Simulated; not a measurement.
System: Pd (space group P6_3/mmc).

How it was computed, with an electronic-structure code: all-electron LAPW DFT, no spin polarisation; energies at scaled volumes of the given cell, shape and fractions fixed, counted from the fit's minimum, third-order Birch-Murnaghan fit. All runs: no spin polarisation.

k mesh 11×11×6; occupations Fermi–Dirac; smearing width 0.05 eV; potentials all electron LAPW, scalar relativistic.

Describe the result: the pressure against volume, with one curve for each functional. The cases: r2SCAN; PBEsol.

The fitted equilibrium volumes, smallest first, are PBEsol 14.617, r2SCAN 15.008 Å³/atom. The fitted bulk moduli, smallest first, are r2SCAN 179.4, PBEsol 203.0 GPa. For r2SCAN, the pressure falls from 5.37 GPa at volume 14.60 Å³/atom to −12.82 GPa at 16.46 Å³/atom, and changes sign near 15.01 Å³/atom. For PBEsol, the pressure falls from 0.24 GPa at volume 14.60 Å³/atom to −17.30 GPa at 16.46 Å³/atom, and changes sign near 14.62 Å³/atom.

r2SCAN:
```json
{"volume (Å³/atom)": "14.60", "pressure (GPa)": "5.37"}
{"volume (Å³/atom)": "14.91", "pressure (GPa)": "1.20"}
{"volume (Å³/atom)": "15.22", "pressure (GPa)": "-2.43"}
{"volume (Å³/atom)": "15.53", "pressure (GPa)": "-5.59"}
{"volume (Å³/atom)": "15.84", "pressure (GPa)": "-8.34"}
{"volume (Å³/atom)": "16.15", "pressure (GPa)": "-10.74"}
{"volume (Å³/atom)": "16.46", "pressure (GPa)": "-12.82"}
```

PBEsol:
```json
{"volume (Å³/atom)": "14.60", "pressure (GPa)": "0.24"}
{"volume (Å³/atom)": "14.91", "pressure (GPa)": "-3.81"}
{"volume (Å³/atom)": "15.22", "pressure (GPa)": "-7.33"}
{"volume (Å³/atom)": "15.53", "pressure (GPa)": "-10.39"}
{"volume (Å³/atom)": "15.84", "pressure (GPa)": "-13.04"}
{"volume (Å³/atom)": "16.15", "pressure (GPa)": "-15.33"}
{"volume (Å³/atom)": "16.46", "pressure (GPa)": "-17.30"}
```

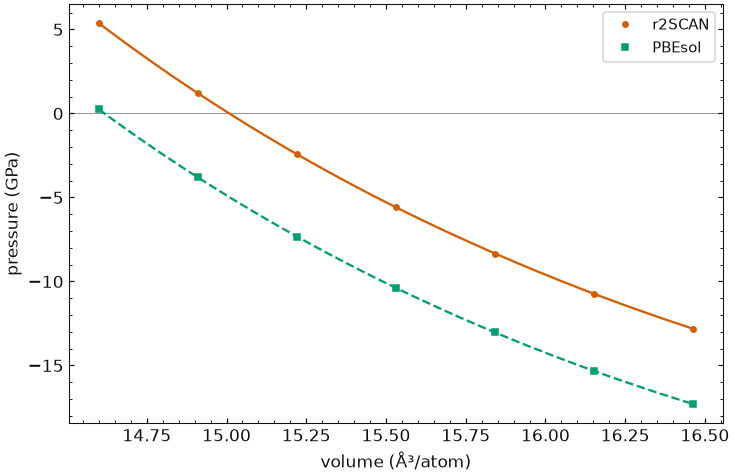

Caveats: the fit and the printed pressures may not fully agree, or the minimum may lie near the end of the range (PBEsol); the atomic fractions, and in a volume scan the shape, are frozen while scaling, which makes layered, chain and framework solids too stiff.

Wall times with 2 atoms in the input: PBEsol equation of state, 2.5 min; r2SCAN equation of state, 3.2 min. They ran on one thread of Intel Xeon at 2.7 GHz. This isn't a like-for-like benchmark. The hosts were shared, and the program was a development build.
